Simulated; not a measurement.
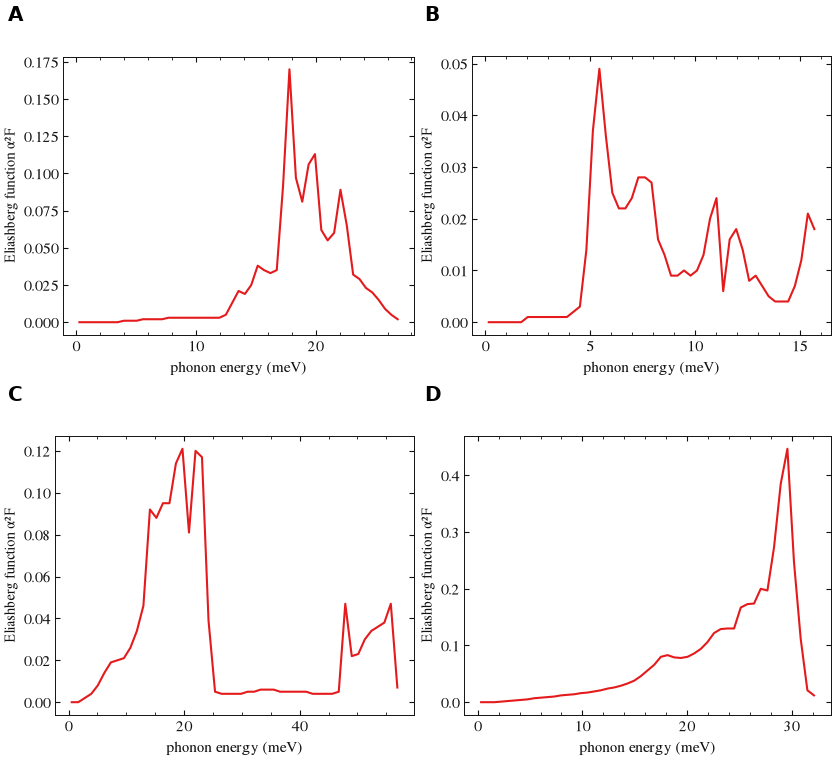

Each panel shows the Eliashberg function α²F against phonon energy for one of these solids: HfOs, Pm-3m (No. 221), 16.7 Å³/atom; LiPd, P-6m2 (No. 187), 13.5 Å³/atom; Mg, P6_3/mmc (No. 194), 22.5 Å³/atom; YbPd, Pm-3m (No. 221), 20.1 Å³/atom.

Method: plane-wave density functional theory, PAW datasets, Methfessel-Paxton smearing 0.2 eV: Eliashberg function alpha2F from a displaced supercell, averaged over each step of the axis. Level: PBEsol, no spin polarisation.

**Match the panels to the solids.**

A is HfOs (Eliashberg function α²F from 0.000 to 0.170); B is YbPd (Eliashberg function α²F from 0.000 to 0.049); C is LiPd (Eliashberg function α²F from 0.000 to 0.121); D is Mg (Eliashberg function α²F from 0.000 to 0.447).

For HfOs, limits of the calculation: no spin-orbit coupling, which matters for these elements; not converged in the fine mesh; small supercell, couplings not converged in it.

For LiPd, limits of the calculation: not converged in the fine mesh; small supercell, couplings not converged in it.

For Mg, limits of the calculation: not converged in the fine mesh; small supercell, couplings not converged in it.

For YbPd, limits of the calculation: 4f levels without a Hubbard U lie too near the Fermi level; no spin-orbit coupling, which matters for these elements; not converged in the fine mesh; small supercell, couplings not converged in it.

Run times: 4 timed runs behind this (PBEsol phonon) took 52 s to 5.6 min of wall time each, on 8 threads of AMD EPYC 7R43 (Zen 3) or Arm Neoverse V2. Launch command: `dft run input.yaml --threads 8 --pin off --max-ram 15360MiB --backend cpu --events-out ev --progress --plain --runs-dir out`. The hosts were shared, and the program was a development build.
